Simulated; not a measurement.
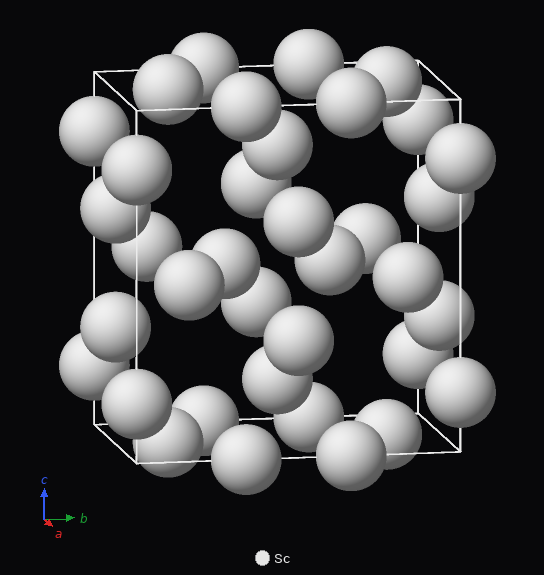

View slightly off an axis, drawn as a spheres-only model. The parallelepiped is the conventional unit cell.

Edges and angles: a = 5.296 Å, b = 8.014 Å, c = 8.713 Å, α = 90.00°, β = 90.00°, γ = 90.00°.

The composition is Sc.

> Which Bravais lattice does it have?

Face-centred orthorhombic.

> Which space group does it belong to?

Fmmm (No. 69), with Sc on 8i and Sc on 8h.

The cell started as a structure listed in the Materials Project. The cell was then strained or its atoms displaced on purpose. A calculation with the program used it as input.

Timing: the PBEsol single point behind this (4 atoms in its input) took 58 s on one thread (processor not recorded). The program was a development build.
